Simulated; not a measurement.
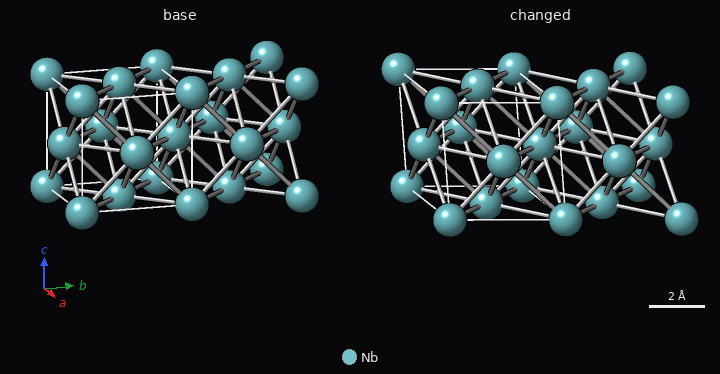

Left: a symmetric starting cell of Nb. Right: the same structure after one change, at the same scale. The picture is a ball-and-stick view of the conventional cell (4 times the calculation's cell), repeated 1 × 2 × 1 with one cell outlined, seen slightly off an axis. Lengths and directions refer to the drawn axes.

Theory: DFT PBEsol, scalar-relativistic, plane waves, PAW. (plane-wave cutoff 420 eV; k-point mesh 15 × 15 × 16; occupations gaussian; smearing width 0.1 eV; no spin polarisation)

Question: What distinguishes the right structure from the left one?

Answer: The cell is strained by +15.5 % along [1 1 −1] and −2.5 % across it (volume +9.7 %), the atoms keeping their fractional coordinates. No relaxation follows. The starting cell wasn't computed here and needn't be at equilibrium, so the pressure needn't be due to the change alone.

Question: And its effect?

Answer: Among the bonded contacts that change: Nb–Nb 2.991 → 2.916 to 3.284 Å. The space group (tolerance 0.01 Å) goes from Fm-3m (No. 225) to R-3m (No. 166). The pressure is −17.9 GPa (not all of it need come from the change, since the unchanged cell can be under pressure at this level too). The principal stresses (compression positive) are −16.4 GPa along [1 1 2], −16.7 GPa along [1 −1 0], −20.4 GPa along [1 1 −1]. All forces vanish by symmetry.

Timing: the PBEsol single point behind this needed 15 s of wall time on one thread (processor not recorded). The program was a development build.
